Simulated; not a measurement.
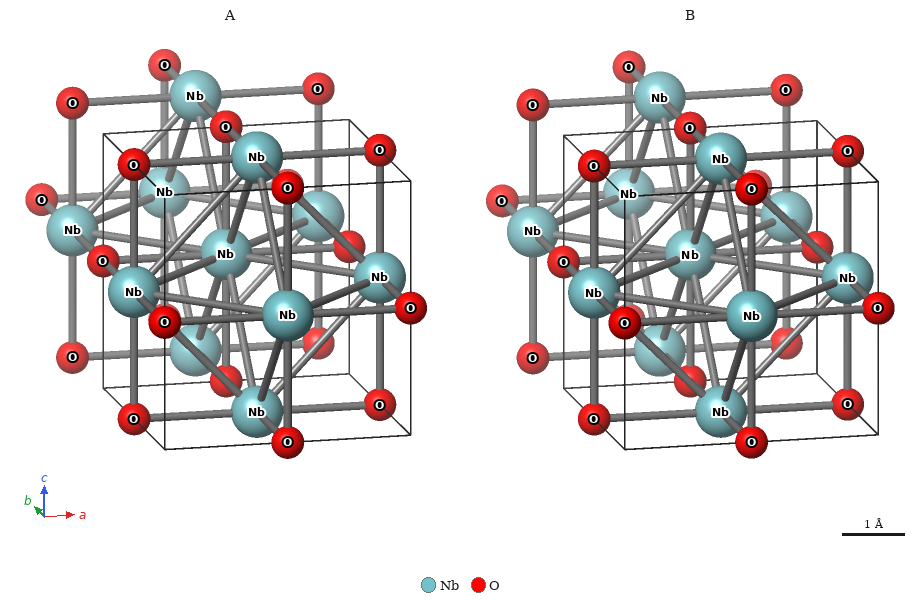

Two geometries of a crystal of NbO (set up in Pm-3m): one is the relaxed structure, the other was perturbed away from it. A ball-and-stick model of the cell of the calculation, repeated 1 × 2 × 1 with one cell outlined, seen slightly off an axis.

Computed with DFT r2SCAN, scalar-relativistic, plane waves, PAW. Set-up: plane-wave cutoff 500 eV; k-point mesh 8 × 8 × 8; occupations gaussian; smearing width 0.1 eV; no spin polarisation.

Which one is perturbed?

Answer. Structure A is the perturbed one. Uniaxial strain along a, −3.0 %, is applied. The b and c axes and the atoms are relaxed. Energy change: +20.6 meV per atom. Pressure: 0.0 GPa before, 6.1 GPa after. The principal stresses (compression positive) are 18.4 GPa along a and none across it. It is metallic before and after. The volume changes by −2.0 %, with a 4.217 → 4.091 Å (−3.0 %), b = c 4.217 → 4.239 Å (+0.5 %). The atoms keep their places relative to the cell (all moves are under 0.005 Å). Some distances before and after: Nb–O 2.109 → 2.045 to 2.120 Å, Nb–Nb 2.982 → 2.946 to 2.998 Å. The space group (tolerance 0.01 Å) goes from Pm-3m (No. 221) to P4/mmm (No. 123).

Wall time of the runs with 6 atoms in the input, where recorded: r2SCAN single point, 5.1 s; r2SCAN cell relaxation, 38 s. They ran on one thread of Intel Xeon 6975P-C (Granite Rapids). Each time covers all that its run computed. The hosts were shared, and the program was a development build.
